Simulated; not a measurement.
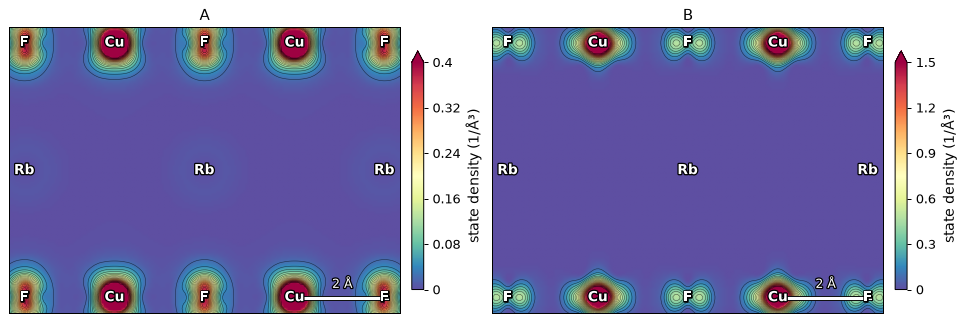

RbCuF3: densities of the states in two energy windows, on the (101̄) plane of the conventional cell.

Space group Pm-3m; the calculation finds a residual pressure of about 5 GPa at this fixed cell; spin-polarised. Net moment 1.0 μB in the 5-atom cell of the calculation; not all magnetic orders were tried. Effective Hubbard U: 4.0 eV on Cu d. The cell comes from a database of computed structures, not from a measurement.

These are results of DFT PBE+U, scalar-relativistic, plane waves, PAW, not measurements.

In a PAW calculation such maps are meaningful between the atoms, not at the nuclei.

```
Rb Cu F
1.0
     4.06999    0.00000    0.00000
     0.00000    4.06999    0.00000
     0.00000    0.00000    4.06999
Rb Cu F
1 1 3
Direct
  0.50000 0.50000 0.50000
  0.00000 0.00000 0.00000
  0.50000 0.00000 0.00000
  0.00000 0.00000 0.50000
  0.00000 0.50000 0.00000
```

The windows, about the Fermi level, are −4.5 to −2.2 eV and −1.2 to 0.0 eV. Which panel shows which?

Answer. Panel A: −4.5 to −2.2 eV, the middle third of the occupied valence band, mainly F 2p (70 %) and Cu 3d (30 %).
Panel B: −1.2 to 0.0 eV, the filled states just under the Fermi level, mainly Cu 3d (65 %) and F 2p (35 %).
The characters are Löwdin shares on a minimal set of atomic orbitals.

Timing: of two timed runs behind this (inputs of 5 atoms), the shorter took 12 s of wall time and the longer 1.9 min, on 2 threads of Arm Neoverse N1. Launch command: `dft run input.yaml --threads 2 --pin off --max-ram 4096MiB --backend cpu --events-out ev --progress --plain --runs-dir out`. The hosts were shared, and the program was a development build.
